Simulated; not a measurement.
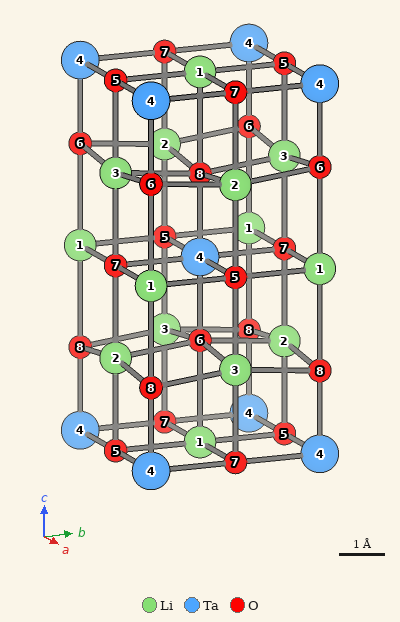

*The input geometry (ball-and-stick view of the cell 2 times as large as that of the calculation, set on its symmetry axes, seen slightly off an axis; atoms are numbered from 1 in the order of the input).*

Near neighbours in the crystal (not all of them lie inside the picture): Li has 6 O at 2.04 to 2.34 Å; Ta has 6 O at 1.92 to 2.04 Å; O has 4 Li at 2.04 to 2.13 Å and 2 Ta at 2.04 Å; O has 5 Li at 2.06 to 2.34 Å and 1 Ta at 1.92 Å.

Band-structure calculation of Li3TaO4 (part 1 of 2)

Li3TaO4 (8 atoms in the cell), computed with DFT, HSE06, plane waves, PAW, no spin polarisation (unnamed code).

The structure derives from a Materials Project entry. The geometry comes from this level: r2SCAN. Figures and captions count atoms from 1; the log counts them from 0 in places.

## Input
```yaml
crystal:
  lattice:
    - [-2.0440720703, 2.0440720703, 4.2608727645]
    - [2.0440720703, -2.0440720703, 4.2608727645]
    - [2.0440720703, 2.0440720703, -4.2608727645]
  atoms:
    - { symbol: Li, position: [0.5, 0.5, 0.0] }
    - { symbol: Li, position: [0.25, 0.75, 0.5] }
    - { symbol: Li, position: [0.75, 0.25, 0.5] }
    - { symbol: Ta, position: [0.0, 0.0, 0.0] }
    - { symbol: O, position: [0.0, 0.5, 0.5] }
    - { symbol: O, position: [0.7750172096, 0.7750172096, 0.0] }
    - { symbol: O, position: [0.5, 0.0, 0.5] }
    - { symbol: O, position: [0.2249827904, 0.2249827904, 0.0] }
kpoints:
  mp_grid: { grid: [6, 6, 6] }
  band_path:
    path:
      - [0.0, 0.0, 0.0]
      - [0.0, 0.0, 0.5]
      - [0.25, 0.25, 0.25]
      - [0.0, 0.5, 0.0]
      - [0.5, 0.5, -0.5]
      - [0.3075354197, 0.6924645803, -0.3075354197]
      - [-0.3075354197, 0.3075354197, 0.3075354197]
      - [-0.1150708394, 0.1150708394, 0.5]
      - [0.5, 0.5, -0.1150708394]
      - [-0.109375, -0.109375, -0.390625]
    npoints: 1
hamiltonian:
  xc: hse06
scf:
  occupations: { method: fixed }
  n_extra_bands: 6
output:
  forces: true
  stress: true
  eigenvalues: true
```

Machine: 4 threads of Intel Xeon @ 2.50GHz (Skylake/Cascade Lake), 32 GiB of memory available, shared host.

Run as:
```bash
dft run input.yaml --threads 4 --pin off --max-ram 6451MiB --backend cpu --events-out ev --progress --plain --runs-dir out
```

## Output
```
Warning: output.stress: scf.convergence.dr2_threshold = 1e-7 eV (the SCF's general default) is looser than the 8e-10 eV advised for a printed stress (1e-10 eV for each atom of the cell: 8). What an SCF threshold leaves in a stress goes as its square root, and in the free energy as the threshold itself, and one threshold admits the most on a small cell: of the crystals measured, under no hybrid functional and no lock of the moments, on runs that ended without the residual-converged pass, on stresses that held no estimate of that error, the worst erred by over 100 MPa in a component at 1e-7 eV an atom and by under 5 at 1e-10. Set scf.convergence.dr2_threshold to 8e-10 eV or tighter. The threshold is an SCF's pass mark: one that does not reach it within its budget of iterations ends unconverged, or closes short of it on a stop that the run arms, and scf.convergence.dr2_threshold's page says what that costs each kind of run
Warning: output.stress: scf.exx.energy_threshold = 1e-6 eV is looser than the 8e-8 eV advised for a stress under a hybrid functional (1e-8 eV for each atom of the cell: 8). Every SCF of the exchange loop can meet its threshold on dr2 while the loop round them stops early: no threshold on dr2 bounds what that leaves in the stress. Set scf.exx.energy_threshold to 8e-8 eV or tighter. The threshold is the loop's pass mark: a loop that does not reach it within its budget of cycles ends unconverged, and scf.exx.energy_threshold's page has the law
scf.n_extra_bands = 6 over 23 filled bands (N_el = 46.0): the run solves 29 bands
Engine: dft, x86_64-unknown-linux-gnu
Pseudopotentials: kind: paw
Pseudopotential: Li, paw, valence charge 3, recommended cutoff 420 eV (normal), Li.paw
Pseudopotential: Ta, paw, valence charge 13, recommended cutoff 420 eV (normal), Ta.paw
Pseudopotential: O, paw, valence charge 6, recommended cutoff 420 eV (normal), O.paw
Functional definition: HSE06
  parameter a = 0.25
  parameter omega = 0.11/bohr
  exchange = pbe_x - a*pbe_x_sr(omega) + a*exact_x_sr(omega)
  correlation = pbe_c
davidson cushion auto → on  (no smearing: the cushion is to keep the highest requested band from converging to the state above it; pin scf.eigensolver.cushion to override)
Crystal: 8 atoms, lattice volume = 71.212 Å³
Basis set: ecut = 420 eV, 1363 PW (Γ), exchange–correlation on 72×72×72 points (8 copies of the dense FFT grid, shifted against one another)
Bands: 29, of which v1, the nominal top of the filled ones, is band 23 counted from 1 (22 counted from 0)
Symmetry: 16 space group operations
Space group: I4/mmm (ITA 139), of the structure as read, at distance tolerance 4.1e-5 Å
k-points: 30 of 216
Non-local potential: Li, projectors of the file, l = 0: 3, l = 1: 2, l = 2: 1
Non-local potential: Ta, projectors of the file, l = 0: 3, l = 1: 2, l = 2: 2, l = 3: 1
Non-local potential: O, projectors of the file, l = 0: 2, l = 1: 2, l = 2: 1
PAW form: soft (Blöchl's): semilocal exchange-correlation on the pseudo side does not see the compensation charge
PAW frozen core: Ta, regenerated for the run's functional, and the local potential with it (the file was generated under x = pbe(κ = 0.804, μ = 0.2195149727645171), c = pbe(β = 0.06672455060314922))
PAW frozen core: O, regenerated for the run's functional, and the local potential with it (the file was generated under x = pbe(κ = 0.804, μ = 0.2195149727645171), c = pbe(β = 0.06672455060314922))
PAW one-centre angular grid: Li, 110 points (default); XC on 96 Gauss nodes
PAW one-centre angular grid: Ta, 590 points (default); XC on 64 Gauss nodes
PAW one-centre angular grid: O, 110 points (default); XC on 96 Gauss nodes
Initial density: superposition of atomic densities (neutral atoms: chi_scale 0, normalization atom), corrected by the library's trained network
Initial wavefunctions: pseudopotential atomic-orbital guess
Functional: x = pbe(κ = 0.804, μ = 0.2195149727645171), c = pbe(β = 0.06672455060314922), warm-up for x = pbe(κ = 0.804, μ = 0.2195149727645171) + 0.25 (exact − pbe) at short range (hse, ω = 0.20786987370883472 Å⁻¹), c = pbe(β = 0.06672455060314922); HSE06 as pw.x's `hse` composes it (authors' and Libxc's form: `xc: wpbeh`)
SCF iter   1: F=—  HF=-12825.670093 eV  |F-HF|=—  |Δ(HF+E_count)|=         —  Δρ=5.33e-3  dr2=3.76e-2  ethr=1.77e-3  ⟨swp⟩=7.1  Hψ=3921  notcnv=0
preconditioner: auto → none  [insulator: Δε(μ)=1.895 eV  Ē_g=12.690 eV  n_scr=14 (ndim 8)  ℏωp=24.9 eV  f_vac=0.000]
SCF iter   2: F=—  HF=-12825.668222 eV  |F-HF|=—  |Δ(HF+E_count)|=   1.87e-3  Δρ=6.02e-3  dr2=2.87e-2  ethr=8.18e-5  ⟨swp⟩=4.2  Hψ=2732  notcnv=0
iter 3 solved again at ethr=8.19e-7 eV; its pass at ethr=6.24e-5 eV (dr2=3.77e-4 eV) is discarded
SCF iter   3: F=—  HF=-12825.661971 eV  |F-HF|=—  |Δ(HF+E_count)|=   6.25e-3  Δρ=1.01e-3  dr2=3.97e-4  ethr=8.19e-7  ⟨swp⟩=3.9  Hψ=4525  notcnv=0
SCF iter   4: F=-12825.662047 eV  HF=-12825.662047 eV  |F-HF|=6.20e-7  |Δ(HF+E_count)|=   7.57e-5  Δρ=6.18e-4  dr2=1.07e-4  ethr=8.19e-7  ⟨swp⟩=3.0  Hψ=2171  notcnv=0
SCF 1 stopped early in 4 iterations: F = -12825.662047 eV  dr2 = 1.07e-4
  greatest PAW one-centre occupation: 1.000 electrons in one spin orbital (limit 2), on the Li atom at site 2 (counted from 0), in its partial waves of l = 0
Initial density: handed on by an earlier stage of this run
Initial wavefunctions: those handed on with the density
Functional: x = pbe(κ = 0.804, μ = 0.2195149727645171) + 0.25 (exact − pbe) at short range (hse, ω = 0.20786987370883472 Å⁻¹), c = pbe(β = 0.06672455060314922); HSE06 as pw.x's `hse` composes it (authors' and Libxc's form: `xc: wpbeh`)
Exchange kernel: α = 0.2500, screened, ω = 0.2079 Å⁻¹, Wigner–Seitz truncation, v(0) = 1046.8556 eV·Å³, q-mesh 6×6×6, nearest image of the exchange supercell L = 24.53 Å, pair-density grid 24×24×24, without the augmentation charges, whose exchange is taken in its separable form by FFT convolution over the k-point mesh (sized by the pseudopotential files, 27×30×24 at the most), smooth part of the exact exchange by density-matrix convolution
Frozen-core exchange: fock
SCF iter   1: F=—  HF=-12825.836560 eV  |F-HF|=—  |Δ(HF+E_count)|=         —  Δρ=1.20e-2  dr2=1.82e-1  ethr=2.33e-6  ⟨swp⟩=6.5  Hψ=4333  notcnv=0
preconditioner: auto → none  [insulator: Δε(μ)=3.452 eV  Ē_g=14.975 eV  n_scr=14 (ndim 8)  ℏωp=24.9 eV  f_vac=0.000]
SCF iter   2: F=—  HF=-12825.794868 eV  |F-HF|=—  |Δ(HF+E_count)|=   4.17e-2  Δρ=9.89e-3  dr2=6.73e-2  ethr=2.33e-6  ⟨swp⟩=5.0  Hψ=3767  notcnv=0
SCF iter   3: F=—  HF=-12825.781015 eV  |F-HF|=—  |Δ(HF+E_count)|=   1.39e-2  Δρ=2.68e-3  dr2=5.25e-3  ethr=2.33e-6  ⟨swp⟩=4.0  Hψ=3269  notcnv=0
SCF iter   4: F=—  HF=-12825.797801 eV  |F-HF|=—  |Δ(HF+E_count)|=   1.68e-2  Δρ=1.88e-3  dr2=2.64e-3  ethr=2.33e-6  ⟨swp⟩=4.0  Hψ=2827  notcnv=0
SCF iter   5: F=—  HF=-12825.797076 eV  |F-HF|=—  |Δ(HF+E_count)|=   7.26e-4  Δρ=5.23e-4  dr2=9.90e-5  ethr=2.33e-6  ⟨swp⟩=3.1  Hψ=2281  notcnv=0
SCF iter   6: F=—  HF=-12825.797244 eV  |F-HF|=—  |Δ(HF+E_count)|=   1.68e-4  Δρ=3.92e-4  dr2=8.30e-5  ethr=1.81e-7  ⟨swp⟩=3.9  Hψ=2622  notcnv=0  defer=1
SCF iter   7: F=-12825.797220 eV  HF=-12825.797224 eV  |F-HF|=4.14e-6  |Δ(HF+E_count)|=   2.01e-5  Δρ=7.36e-5  dr2=4.35e-6  ethr=1.78e-7  ⟨swp⟩=3.1  Hψ=2262  notcnv=0
SCF 2 stopped early in 7 iterations: F = -12825.797220 eV  dr2 = 4.35e-6
  Residual-converged pass: ⟨swp⟩=4.0  Hψ=2775  notcnv=0  max |occ|·‖R‖ = 6.5e-6 eV (tolerance 6.7e-6 eV)  dr2=4.46e-6  dr2_onsite=2.25e-7  max |Δocc| = 0.0e0
  greatest PAW one-centre occupation: 0.999 electrons in one spin orbital (limit 2), on the Li atom at site 2 (counted from 0), in its partial waves of l = 0
hybrid outer 1: dexx = +1.875e-2 eV, tail = 3.18e-5 eV
Exchange kernel: α = 0.2500, screened, ω = 0.2079 Å⁻¹, Wigner–Seitz truncation, v(0) = 1046.8556 eV·Å³, q-mesh 6×6×6, nearest image of the exchange supercell L = 24.53 Å, pair-density grid 24×24×24, without the augmentation charges, whose exchange is taken in its separable form by FFT convolution over the k-point mesh (sized by the pseudopotential files, 27×30×24 at the most), smooth part of the exact exchange by density-matrix convolution
Frozen-core exchange: fock
SCF iter   1: F=—  HF=-12825.797043 eV  |F-HF|=—  |Δ(HF+E_count)|=         —  Δρ=5.77e-5  dr2=1.67e-6  ethr=3.46e-7  ⟨swp⟩=3.3  Hψ=2033  notcnv=0
preconditioner: auto → none  [insulator: Δε(μ)=3.071 eV  Ē_g=14.768 eV  n_scr=14 (ndim 8)  ℏωp=24.9 eV  f_vac=0.000]
SCF iter   2: F=—  HF=-12825.797043 eV  |F-HF|=—  |Δ(HF+E_count)|=   2.06e-7  Δρ=2.58e-5  dr2=2.49e-7  ethr=3.09e-9  ⟨swp⟩=4.0  Hψ=2939  notcnv=0
SCF iter   3: F=—  HF=-12825.797043 eV  |F-HF|=—  |Δ(HF+E_count)|=   6.14e-7  Δρ=1.67e-5  dr2=1.45e-7  ethr=3.74e-10  ⟨swp⟩=4.8  Hψ=2710  notcnv=0  defer=1
SCF iter   4: F=—  HF=-12825.797043 eV  |F-HF|=—  |Δ(HF+E_count)|=   4.28e-8  Δρ=1.70e-6  dr2=1.77e-9  ethr=3.07e-10  ⟨swp⟩=3.0  Hψ=2147  notcnv=0
SCF iter   5: F=-12825.797043 eV  HF=-12825.797043 eV  |F-HF|=2.37e-9  |Δ(HF+E_count)|=   6.87e-9  Δρ=1.88e-6  dr2=2.61e-9  ethr=1.70e-12  ⟨swp⟩=5.6  Hψ=2978  notcnv=0  defer=12
SCF 3 converged in 5 iterations: F = -12825.797043 eV  dr2 = 2.61e-9
  Residual-converged pass: ⟨swp⟩=2.1  Hψ=1686  notcnv=0  max |occ|·‖R‖ = 8.7e-7 eV (tolerance 8.9e-7 eV)  dr2=2.62e-9  dr2_onsite=1.32e-10  max |Δocc| = 0.0e0
hybrid outer 2: dexx = +7.273e-7 eV, tail = 1.25e-8 eV, Δε = 2.07e-3 eV (about 4.47e-5 eV left of the loop's levels), ΔF = 1.94e-2 eV/Å (tail 1.52e-3)
Exchange kernel: α = 0.2500, screened, ω = 0.2079 Å⁻¹, Wigner–Seitz truncation, v(0) = 1046.8556 eV·Å³, q-mesh 6×6×6, nearest image of the exchange supercell L = 24.53 Å, pair-density grid 24×24×24, without the augmentation charges, whose exchange is taken in its separable form by FFT convolution over the k-point mesh (sized by the pseudopotential files, 27×30×24 at the most), smooth part of the exact exchange by density-matrix convolution
Frozen-core exchange: fock
SCF iter   1: F=—  HF=-12825.797043 eV  |F-HF|=—  |Δ(HF+E_count)|=         —  Δρ=3.79e-6  dr2=7.96e-9  ethr=1.36e-10  ⟨swp⟩=4.8  Hψ=2169  notcnv=0
preconditioner: auto → none  [insulator: Δε(μ)=3.072 eV  Ē_g=14.769 eV  n_scr=14 (ndim 8)  ℏωp=24.9 eV  f_vac=0.000]
SCF iter   2: F=-12825.797043 eV  HF=-12825.797043 eV  |F-HF|=3.09e-11  |Δ(HF+E_count)|=   2.11e-9  Δρ=4.19e-7  dr2=8.72e-11  ethr=1.67e-11  ⟨swp⟩=3.0  Hψ=2168  notcnv=0
SCF 4 converged in 2 iterations: F = -12825.797043 eV  dr2 = 8.72e-11
  Residual-converged pass: ⟨swp⟩=3.0  Hψ=2280  notcnv=0  max |occ|·‖R‖ = 4.6e-7 eV (tolerance 4.8e-7 eV)  dr2=8.53e-11  dr2_onsite=4.87e-12  max |Δocc| = 0.0e0
```

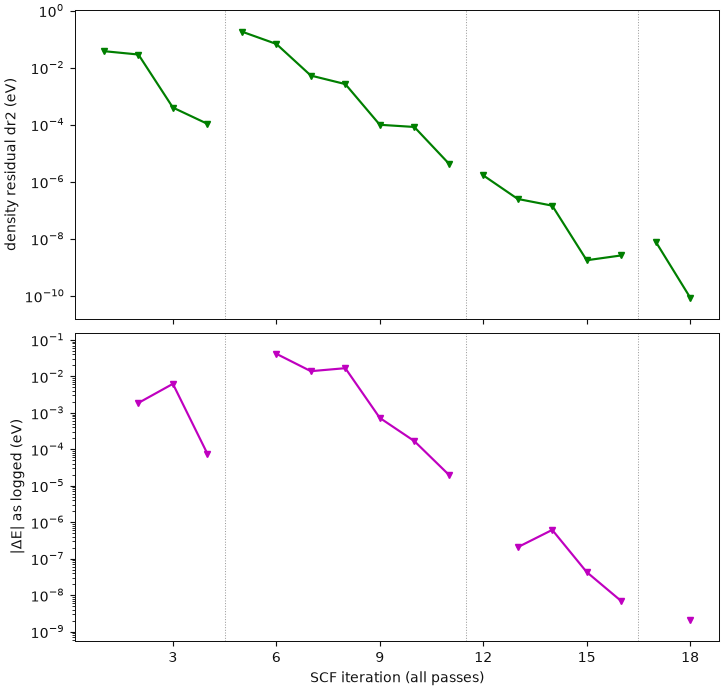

*Convergence of the self-consistent field: density residual dr2 and size of the energy change against the SCF iteration. The run starts with a semilocal functional; after that each stretch between dotted lines is one SCF of the hybrid functional between two exact rebuilds of the exchange operator by the outer loop. Early passes are stopped at a loose threshold.*

The passes take 4, 7, 5 and 2 iterations.

The HSE06 single point behind this (8 atoms in its input) took 3 min on 4 threads of Intel Xeon Platinum 8259CL (Skylake/Cascade Lake). The machine was shared with other jobs. The unnamed code was a development build.
